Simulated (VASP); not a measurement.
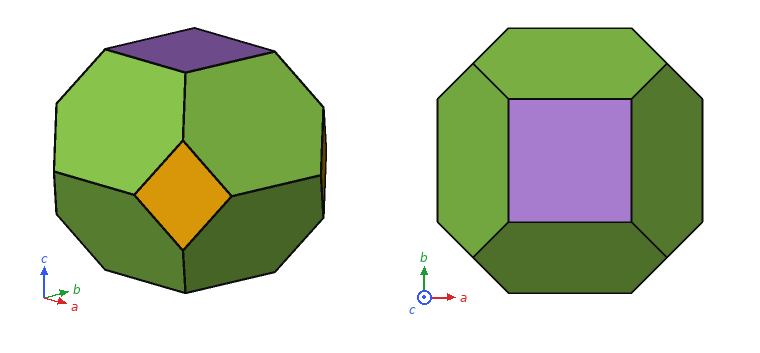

Two views of one computed crystal shape (BFDH rule; symmetry-equivalent faces share a colour; the right view looks down the c axis). A face and its opposite count as equivalent. Forms under 0.4 % of the area are left out.

What symmetry does this shape have?

Tetragonal, Laue class 4/mmm. A BFDH shape is always centrosymmetric and shows few forms, so it can't tell the point group within that class, and the other Laue class of the same system could look alike. It was computed for BaC2 in I4/mmm, with forms {101}, {002} and {110}.

Origin: coordinates from a relaxation with VASP Kohn-Sham DFT of a periodic cell, r2SCAN, VASP PAW PBE potentials, recommended (VASP).

Cost: the r2SCAN cell relaxation behind this (3 atoms in its input) took 21 min of wall time on one MPI rank of AMD EPYC 9R45 (Zen 5). Command: `mpirun -np 1 vasp_std > vasp.out`. The host was shared with other jobs.
